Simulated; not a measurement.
Cell and atoms:

```
Ti Os
1.0
     3.09316    0.00000    0.00000
     0.00000    3.09316    0.00000
     0.00000    0.00000    3.09316
Ti Os
1 1
Direct
  0.50000 0.50000 0.50000
  0.00000 0.00000 0.00000
```

Before looking at a picture, describe the arrangement of atoms.

Answer. Chemical formula TiOs. The structure has Pm-3m (No. 221) symmetry and a primitive cubic lattice. In terms of structure types, this is caesium chloride (CsCl, B2) type. One cell contains 1 Ti, 1 Os, 2 atoms in all. The coordination shell of Ti holds eight Os in a cubic arrangement at 2.68 Å. Os is linked to eight Ti in a cubic arrangement at 2.68 Å. Not all metal-metal contacts are counted. The bonds build a three-dimensional framework.

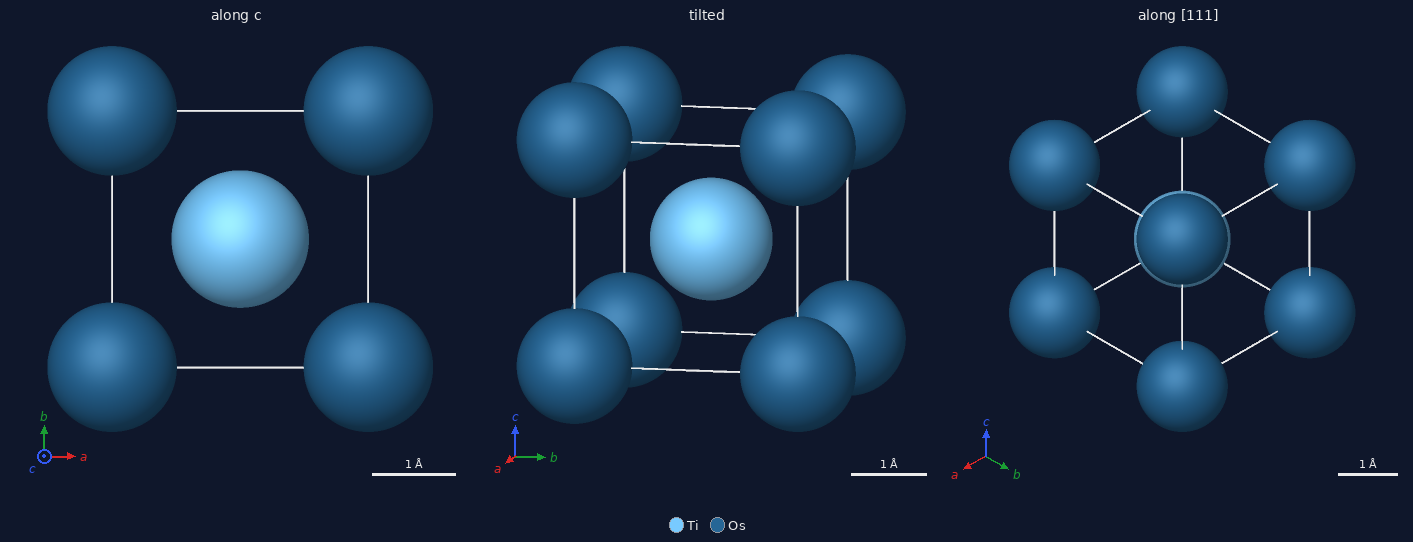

A spheres-only rendering, viewed along the c axis, slightly off an axis and along [111]. The edges of the conventional unit cell are marked.

Its origin is a structure as deposited in the Crystallography Open Database, with elements exchanged, so it need not be a known form of the compound. The geometry comes from a coarse first relaxation with the program, DFT PBE, scalar-relativistic, plane waves, PAW.

The PBE cell relaxation behind this (2 atoms in its input) took 4.5 s of wall time on one thread (processor not recorded). Launch command: `dft run input.yaml --threads 1 --pin off --max-ram 1331MiB --backend cpu --events-out ev --progress --plain --runs-dir out`. The program was a development build.
